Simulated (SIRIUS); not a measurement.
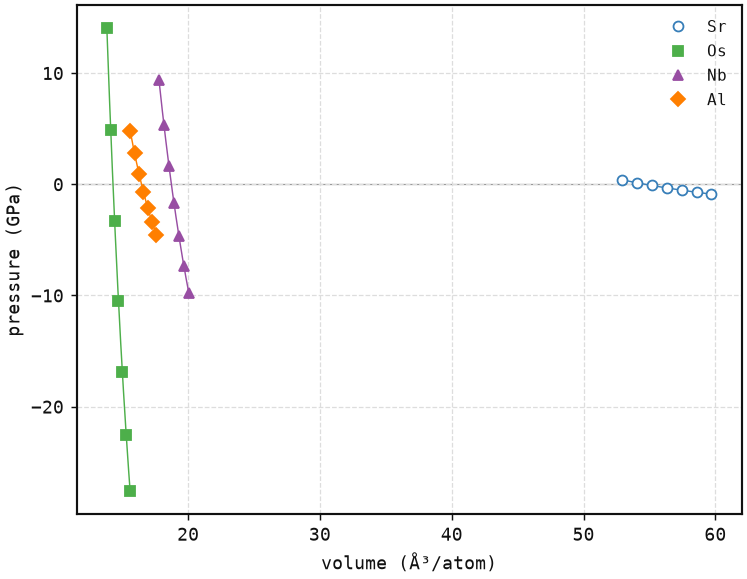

The plot gives the computed pressure against volume, with one curve for each element, for Al, Nb, Os and Sr (all in space group Fm-3m (No. 225)).

How it was computed, with SIRIUS 7.10.0: plane-wave DFT, no spin polarisation; energies at scaled volumes of the given cell, shape and fractions fixed, counted from the fit's minimum, third-order Birch-Murnaghan fit. Level: PBE.

```csv
setting,value
occupations,Fermi–Dirac
smearing width,0.05 eV
potentials,dojo sr pbe 0.4.1 standard
```

Settings that differ: Sr: density cutoff 3750 eV, wave cutoff 937 eV, k mesh 8×8×8; Os: density cutoff 4120 eV, wave cutoff 1030 eV, k mesh 12×12×12; Nb: density cutoff 4510 eV, wave cutoff 1130 eV, k mesh 11×11×11; Al: density cutoff 2230 eV, wave cutoff 557 eV, k mesh 11×11×11.

Order the curves by fitted equilibrium volume, smallest first.

Os 14.299, Al 16.464, Nb 18.732, Sr 54.694 Å³/atom.

Order the curves by fitted bulk modulus, smallest first.

Sr 11.7, Al 79.6, Nb 164.2, Os 391.5 GPa.

For Sr: how does the pressure vary with volume?

It falls from 0.40 GPa at volume 52.94 Å³/atom to −0.88 GPa at 59.70 Å³/atom, and changes sign near 54.7 Å³/atom.

For Os: how does the pressure vary with volume?

It falls from 14.04 GPa at volume 13.83 Å³/atom to −27.60 GPa at 15.60 Å³/atom, and changes sign near 14.30 Å³/atom.

For Nb: how does the pressure vary with volume?

It falls from 9.39 GPa at volume 17.79 Å³/atom to −9.80 GPa at 20.06 Å³/atom, and changes sign near 18.73 Å³/atom.

Timing: 4 timed runs behind this (PBE equation of state) took 36 s to 3.7 min of wall time each, on one thread of Arm Neoverse V1 or Arm Neoverse V2. The hosts were shared with other jobs, which can slow a run.
